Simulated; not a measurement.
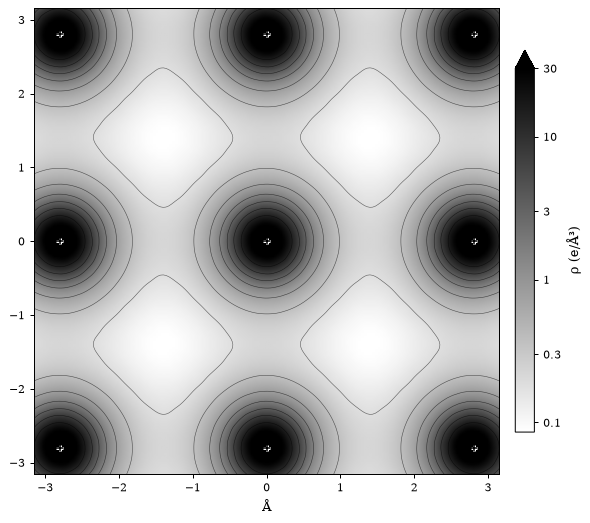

The valence charge density (pseudo) on a plane through atoms (crosses mark nuclei in the plane).

The calculation used Kohn-Sham DFT of a periodic cell, PBEsol, built-in PAW.

Candidates:
A. Ge2Sb2Te5, a = 13.68 Å, b = 6.13 Å, c = 9.67 Å, α = 90.00°, β = 134.93°, γ = 90.00°. Space group Cm; a structure from a database of computed crystals, not necessarily the ambient phase; computed pressure about −2 GPa in this cell.
B. Ga, a = 2.81 Å, b = 2.81 Å, c = 4.68 Å, α = 90.00°, β = 90.00°, γ = 90.00°. Space group I4/mmm; a structure from a database of computed crystals, not necessarily the ambient phase; computed pressure about −2 GPa in this cell.

Which candidate gave the map?

Answer. Candidate B: Ga on the (001) plane of the conventional cell, which holds Ga. Ga–Ga (2.81 Å): the density is about 0.22 e/Å³ at the midpoint.

Wall times: PBEsol single point, 1.9 s on 2 threads of Arm Neoverse V2; PBEsol band structure (9 atoms), 2 min on 4 threads of Arm Neoverse V1. This isn't a like-for-like benchmark. The hosts were shared, so the times are rough. The program was a development build.
